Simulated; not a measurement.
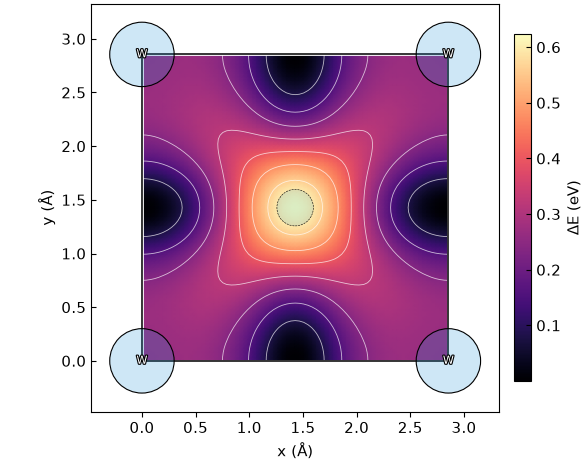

Energy landscape of F on a W(100) slab cut from the Fm-3m phase, its upper half relaxed before the scan (12 atoms of substrate and one adsorbate in a 2 × 2 cell). F is moved over the surface cell; relaxed at each place: the height of the adsorbate's atoms; substrate rigid; the origin of the map has the adsorbate above W9. Places are given modulo a cell vector. The map is drawn in real space over the plane of the surface. Grid: 6 × 6 points; 10 points were computed and 26 follow by symmetry. Places are given in fractions of the 1 × 1 surface cell. Energies: eV, counted from the lowest grid point. The runs have no spin polarisation; a magnetic state may lie lower. The calculation used DFT PBE, scalar-relativistic, plane waves, PAW. Settings: cutoff 420 eV, k-mesh 5×5×1, gaussian smearing 0.1 eV, no spin polarisation.

The picture shows a smooth colour map with a few white contour lines, labelled circles for the atoms of the top layer and small ones for the second layer, the outline of one cell of the plane. Between grid points the surface is interpolated. 

> Summarise what can be read from the map.

The lowest grid point is at a bridge site between two W atoms, (0/6, 3/6) of the cell vectors; the map holds 2 wells of about this depth. The highest grid point, a fourfold hollow over a second-layer W atom, (3/6, 3/6) of the cell vectors, lies 0.623 eV above the lowest. On the interpolated surface the easiest way out of the lowest well to a well of about the same depth near a bridge site between two W atoms, (3/6, 0/6) of the cell vectors passes a barrier of about 0.27 eV. At the lowest point the adsorbate has 2 W at 2.13 Å as nearest neighbours, at the highest 4 W at 2.47 Å. Its relaxed height above the top atom is 1.58 Å at the lowest and 1.42 Å at the highest point.

Time for the 10 points that were run: 8.1 min on 4 threads of Arm Neoverse V2 (shared host).

PAW datasets: the set soft_1.
